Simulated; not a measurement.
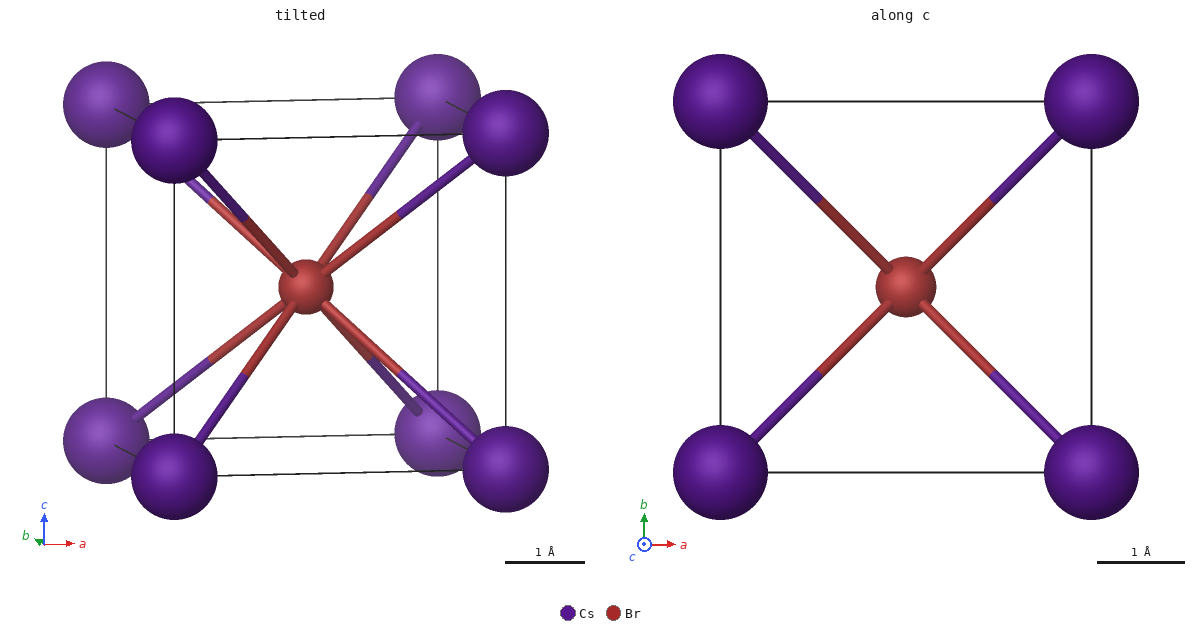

View slightly off an axis and along the c axis, drawn as a ball-and-stick model. The conventional unit cell is outlined; an atom on or near a face, edge or corner is repeated at each equivalent position. Cell: a = 4.30 Å, b = 4.30 Å, c = 4.30 Å, α = 90.00°, β = 90.00°, γ = 90.00°.

Note that this is a structure as deposited in the Crystallography Open Database, scaled to 101.2 % of the listed volume, and that it hasn't been relaxed. A calculation with the program used it as input.

**In words:**

The formula is CsBr. It belongs to space group Pm-3m (No. 221) and has a primitive cubic lattice. In terms of structure types, this is caesium chloride (CsCl, B2) type. The cell comprises 1 formula unit: 1 Cs, 1 Br. Each Cs has eight Br in a cubic arrangement at about 3.7 Å. Each Br has eight Cs in a cubic arrangement at about 3.7 Å. The bonds build a three-dimensional framework.

The numbers come from DFT, PAW plane waves, PBE, using a basis cut at 420 eV, k-grid 6×6×6, Fermi-Dirac smearing of 0.1 eV, no spin polarisation.

**Predict the gap.**

An insulator at this level, with a gap of 4.48 eV on the k-mesh.

**How are the electrons shared out in a Bader analysis?**

Cs +0.81 e; Br -0.81 e.

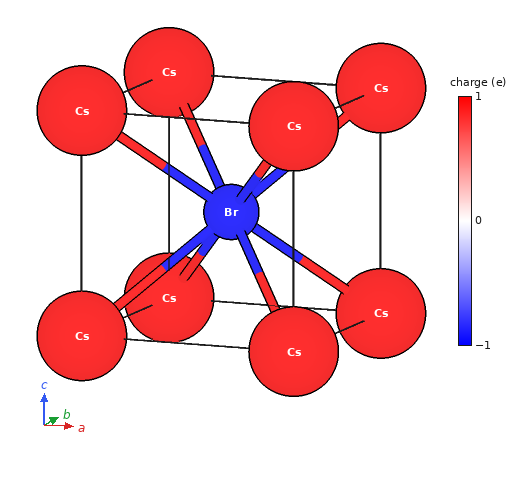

The atoms coloured by those charges. The run's cell of 2 atoms is drawn.

**Do the forces and the stress vanish for this geometry?**

No. All forces vanish to within 0.01 eV/Å. The pressure is 0.8 GPa, so the cell would expand.

Run time: the run behind this (2 atoms in its input, 3 SCF iterations) took 9.1 s of wall time on one thread (processor not recorded). The program was a development build.
